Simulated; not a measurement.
Si₁₆PC₁₅ (cell with a defect)

The calculation's input:

```
crystal:
  lattice:
    - [-4.3797259396, -4.3797259396, 4.3797259396]
    - [4.3797259396, -4.3797259396, -4.3797259396]
    - [4.3797259396, 4.3797259396, 4.3797259396]
  atoms:
    - { symbol: Si, position: [0.25, 0.75, 0.25], spin: 0.2 }
    - { symbol: Si, position: [0.0, 0.75, 0.5] }
    - { symbol: Si, position: [0.5, 0.5, 0.25], spin: 0.2 }
    - { symbol: Si, position: [0.25, 0.5, 0.5], spin: 0.2 }
    - { symbol: Si, position: [0.0, 0.5, 0.75] }
    - { symbol: Si, position: [0.75, 0.75, 0.75] }
    - { symbol: Si, position: [0.5, 0.75, 0.0] }
    - { symbol: Si, position: [0.0, 0.0, 0.25] }
    - { symbol: Si, position: [0.75, 0.25, 0.25] }
    - { symbol: Si, position: [0.5, 0.25, 0.5] }
    - { symbol: Si, position: [0.25, 0.25, 0.75] }
    - { symbol: Si, position: [0.0, 0.25, 0.0], spin: 0.2 }
    - { symbol: Si, position: [0.75, 0.5, 0.0] }
    - { symbol: Si, position: [0.75, 0.0, 0.5] }
    - { symbol: Si, position: [0.5, 0.0, 0.75] }
    - { symbol: Si, position: [0.25, 0.0, 0.0] }
    - { symbol: P, position: [0.25, 0.5, 0.25], spin: 0.2 }
    - { symbol: C, position: [0.0, 0.5, 0.5] }
    - { symbol: C, position: [0.5, 0.25, 0.25] }
    - { symbol: C, position: [0.25, 0.25, 0.5] }
    - { symbol: C, position: [0.0, 0.25, 0.75] }
    - { symbol: C, position: [0.75, 0.5, 0.75] }
    - { symbol: C, position: [0.5, 0.5, 0.0] }
    - { symbol: C, position: [1.0, 0.75, 0.25] }
    - { symbol: C, position: [0.75, 0.0, 0.25] }
    - { symbol: C, position: [0.5, 0.0, 0.5] }
    - { symbol: C, position: [0.25, 0.0, 0.75] }
    - { symbol: C, position: [0.0, 0.0, 0.0] }
    - { symbol: C, position: [0.75, 0.25, 0.0] }
    - { symbol: C, position: [0.75, 0.75, 0.5] }
    - { symbol: C, position: [0.5, 0.75, 0.75] }
    - { symbol: C, position: [0.25, 0.75, 0.0] }
  host:
    lattice:
      - [0.0, 2.1898629698, 2.1898629698]
      - [2.1898629698, 0.0, 2.1898629698]
      - [2.1898629698, 2.1898629698, 0.0]
    atoms:
      - { symbol: Si, position: [0.25, 0.25, 0.25] }
      - { symbol: C, position: [0.0, 0.0, 0.0] }
basis:
  ecutwfc: 420
  xc_grid: 2
kpoints:
  mp_grid: { grid: [2, 2, 2], shift: [0.5, 0.5, 0.5] }
hamiltonian:
  xc: pbe
scf:
  occupations: { method: gaussian, width: 0.02 }
  lower_state_search: "off"
output:
  forces: true
  stress: false
  eigenvalues: true
  populations: true
  charged_corrections:
    defect_position: [0.25, 0.5, 0.25]
    epsilon: [[10.3875, 0.0, 0.0], [0.0, 10.3875, 0.0], [0.0, 0.0, 10.3875]]
  write_density: true
  write_potential: true
  elf: true
  volumetric_format: npy
magnetization:
  spin_polarized: true
relax:
  adjacent_minimum: "off"
  f_tol: 0.03
  max_steps: 40
```

Command:

```sh
dft run input.yaml --threads 8 --pin off --max-ram 16384MiB --backend cpu --events-out ev --progress --plain --runs-dir out
```

The fields are those of the relaxed geometry.

Spin-polarised.

Theory: DFT PBE, scalar-relativistic, plane waves, PAW.

In a PAW calculation such maps are meaningful between the atoms, not at the nuclei.

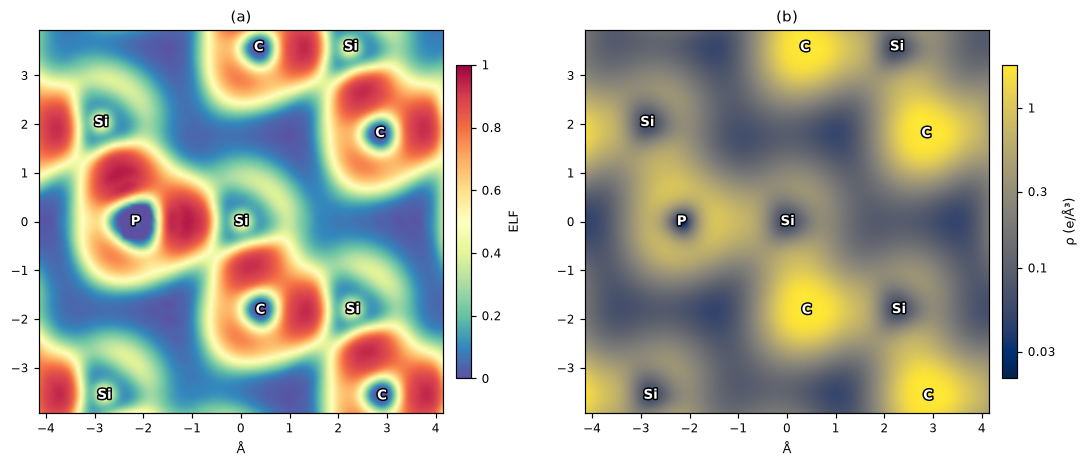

Figure 1. (a) electron localisation function; (b) valence charge density (pseudo) on the (010) plane of the calculation cell.

Question: Describe what can be read from this map.

Answer: The plane passes through Si, P and C nuclei.
Si–C (1.86 Å): the density is about 0.92 e/Å³ at the midpoint; the ELF peaks at about 0.95 between the atoms.
Si–P (2.16 Å): ρ at the midpoint is about 0.8 e/Å³; the ELF peaks at about 0.95 between the atoms.
Between the atoms the lowest density in this plane is 0.05 e/Å³.

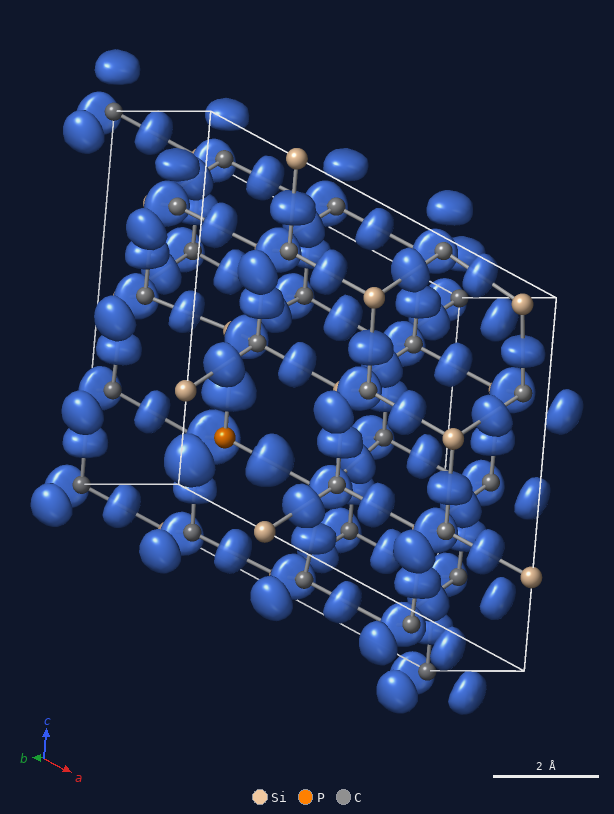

Figure 2. Isosurface of the ELF at 0.85 (blue), seen at an oblique angle. Core shells and regions of very low density are left out. Sticks mark near contacts.

Question: Identify the bonds, lone pairs and shells in this picture.

Answer: The ELF exceeds this value in 60 regions between bonded C–Si atoms and four regions between bonded P–Si atoms, counted in one cell of 32 atoms. Regions shared between cells count once.

Question: Does the calculation make it a metal, or give it a gap?

Answer: It has no gap at the Fermi level in this calculation.

The PBE relaxation behind this (32 atoms in its input) needed 20 s on 8 threads of Arm Neoverse V1, with a peak memory of 0.96 GiB. The machine was shared with other jobs. The program was a development build.
